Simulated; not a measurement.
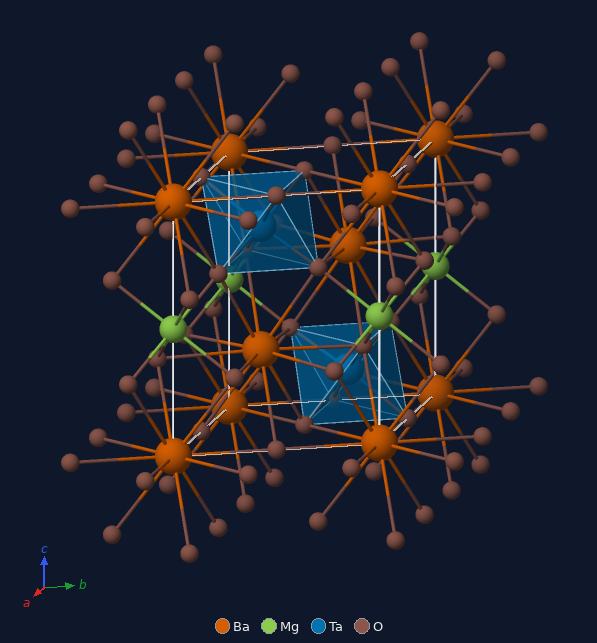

The figure gives a polyhedral picture of the atoms, viewed slightly off an axis. One conventional unit cell is framed, with atoms on its boundary repeated. Some atoms of the next cells are drawn as well.

Ba3MgTa2O9, space group P-3m1 (No. 164), a = 5.781 Å, b = 5.781 Å, c = 7.103 Å, α = 90.00°, β = 90.00°, γ = 120.00°. It goes back to a structure listed in the Materials Project. Earlier steps of the study may have refined or changed the cell and positions. The program was used for an electronic-structure calculation on it.

This one geometry was computed with an electronic-structure code (DFT, plane waves, PAW) at five levels of theory: PBE0, r2SCAN, PBE, HSE06 and PBE with spin-orbit coupling. It was relaxed beforehand with r2SCAN.

Q: Which level gives the highest pressure at this volume, and what does that say about its equilibrium volume?

A: Highest: PBE (3.6 GPa) and PBE with spin-orbit coupling (3.5 GPa), which points to the largest equilibrium volume. Lowest, with the smallest volume: PBE0 (-1.0 GPa) and HSE06 (-1.0 GPa). Levels within 0.5 GPa of each other can't be told apart.

Q: How does the band gap change with the level of theory?

A: PBE with spin-orbit coupling: a gap of 3.37 eV, indirect; PBE: a gap of 3.45 eV, indirect; r2SCAN: a gap of 3.89 eV, indirect; HSE06: a gap of 4.89 eV, indirect; PBE0: a gap of 5.64 eV, indirect.

Q: Collect the results in a table.

A:
| level | cutoff (eV) | k-mesh of the run's cell | gap (eV) | pressure (GPa) |
| --- | --- | --- | --- | --- |
| PBE0 | 420 | 6×6×2 | 5.64 | -1.0 |
| r2SCAN | 500 | 6×6×4 | 3.89 | 0.0 |
| PBE | 420 | 6×6×4 | 3.45 | 3.6 |
| HSE06 | 420 | 6×6×2 | 4.89 | -1.0 |
| PBE with spin-orbit coupling | 420 | 6×6×4 | 3.37 | 3.5 |

Gaps are taken on the k-mesh or band path of each run.

Timing: 5 timed runs behind this (inputs of 15 atoms) took 50 s to 5.9 min of wall time each (median 89 s), on one NVIDIA H100 GPU, with 2 threads of AMD EPYC 7R13 (Zen 3). Among them: r2SCAN single point, 50 s; PBE band structure, 89 s; PBE0 single point, 5.3 min; HSE06 single point, 5.9 min. Each time covers all that its run computed. The hosts were shared, and the program was a development build.
